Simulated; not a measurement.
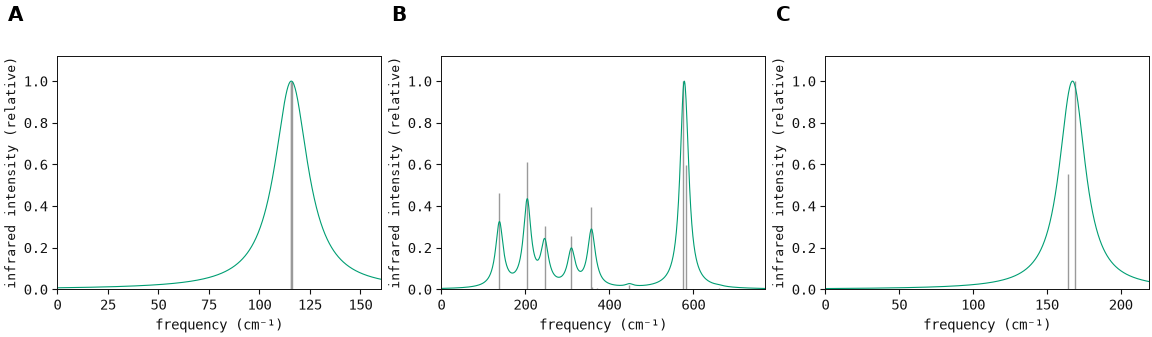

Each panel shows the infrared spectrum of the zone-centre phonons for one of these solids: AgCl, Fm-3m (No. 225), 20.2 Å³/atom; CdSe, P6_3mc (No. 186), 28.1 Å³/atom; LiTaO₃, R3c (No. 161), 10.5 Å³/atom.

Calculation: perturbation theory at the zone centre of a relaxed insulator, optical modes (intensities summed over a level), dielectric tensors and Born charges, a negative frequency is imaginary, spin-unpolarised plane waves. Level: PBEsol.

Q: Which panel belongs to which solid?

A: A is AgCl (strongest line at 116.1, highest clear line at 116.1 cm⁻¹); B is LiTaO₃ (strongest line at 576.3, highest clear line at 582.4 cm⁻¹); C is CdSe (strongest line at 168.8, highest clear line at 168.8 cm⁻¹).

For AgCl, limits of the calculation: response not fully shown to be converged on the k mesh.

For CdSe, limits of the calculation: response not fully shown to be converged on the k mesh.

Cost: 3 timed runs behind this (PBEsol phonon) took 77 s to 2.8 min of wall time each, on 2 to 4 threads of various AMD EPYC, Arm Neoverse and Intel Xeon processors. The hosts were shared, and the program was a development build.
